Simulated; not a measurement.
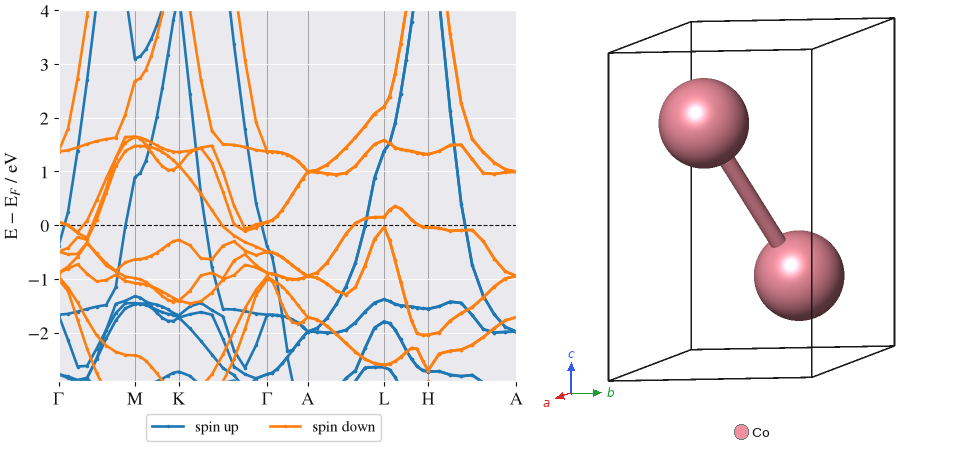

Band structure, beside the structure. Energies are counted from the Fermi level. The path runs straight from each named point to the next.

System: hcp Co, space group P6_3/mmc (No. 194), 2 atoms in the cell.

```cif
data_structure
_symmetry_space_group_name_H-M 'P6_3/mmc'
_symmetry_Int_Tables_number 194
_cell_length_a 2.4720
_cell_length_b 2.4720
_cell_length_c 4.0211
_cell_angle_alpha 90.000
_cell_angle_beta 90.000
_cell_angle_gamma 120.000
_cell_volume 21.28
loop_
_atom_site_label
_atom_site_type_symbol
_atom_site_symmetry_multiplicity
_atom_site_Wyckoff_symbol
_atom_site_fract_x
_atom_site_fract_y
_atom_site_fract_z
_atom_site_occupancy
Co1 Co 2 c 0.66667 0.33333 0.75000 1
```

Level of theory: r2SCAN, all-electron LAPW, collinear spin, ferromagnetic start, no spin-orbit coupling, 12×12×7 k mesh, Fermi-Dirac smearing of 0.05 eV.

Does this material conduct, going by its bands?

Answer. A metal: bands cross the Fermi level along this path.

The run ends ferromagnetic, with 3.56 μB a cell. Bands are joined in order of energy, so crossings between the computed points show as kinks or gaps.

Run time: the r2SCAN band structure behind this (2 atoms in its input) took 32 s of wall time on 2 threads of Intel Xeon 6975P-C (Granite Rapids), with a peak memory of 0.67 GiB. Launch command: `dft run input.yaml --threads 2 --pin off --max-ram 6144MiB --backend cpu --events-out ev --progress --plain --runs-dir out`. The host was shared with other jobs. The program was a development build.
